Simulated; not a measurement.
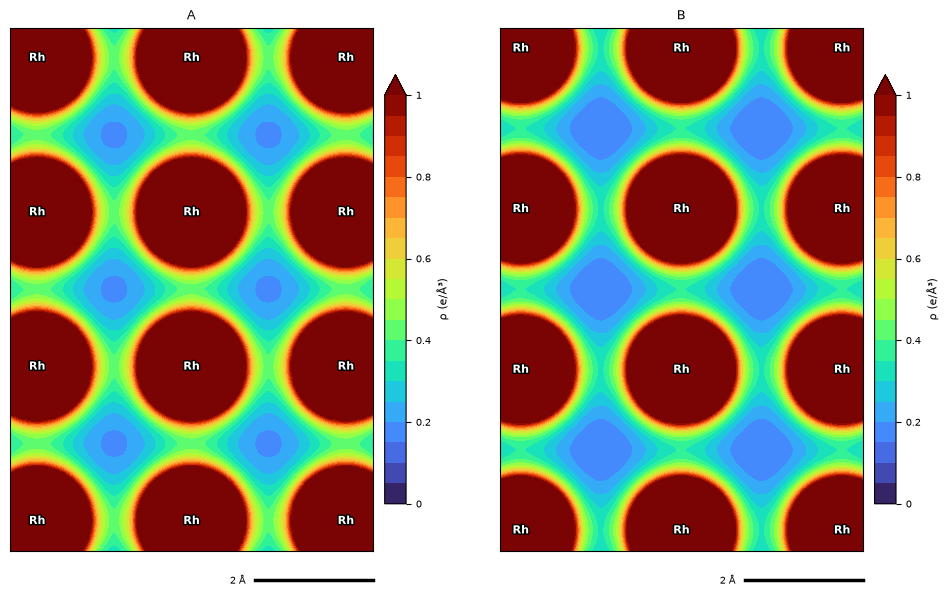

Rh. The valence electron density of two cells that differ in size, on the (110) plane of each (indices in the axes of the calculation cell), at one length scale and on one colour scale; one has 12.7 and the other 14.3 Å³ an atom.

Space group Fm-3m; computed without spin polarisation.

Method: DFT PBEsol, scalar-relativistic, plane waves, PAW.

Core electrons are frozen (PAW), and the valence fields are smoothed inside the atomic spheres.

The larger cell:

```xyz
1
Lattice="0.0000 1.9271 1.9271 1.9271 0.0000 1.9271 1.9271 1.9271 0.0000" Properties=species:S:1:pos:R:3 pbc="T T T"
Rh    0.0000    0.0000    0.0000
```

The smaller cell: a = 2.618 Å, b = 2.618 Å, c = 2.618 Å, α = 60.00°, β = 60.00°, γ = 60.00°.

**Which is the denser cell? Describe the effect of the change.**

Panel A is the smaller cell, by 11 % in volume. From the larger cell to the smaller, the shortest Rh–Rh contact goes from 2.73 to 2.62 Å, and the density at its midpoint from 0.34 to 0.42 e/Å³; the pressure goes from −15 to 21 GPa.

Timing: of two timed runs behind this (PBEsol single point), the shorter took 5.6 s of wall time and the longer 6.2 s, on one thread of AMD EPYC 7R43 (Zen 3). The hosts were shared with other jobs. The program was a development build.
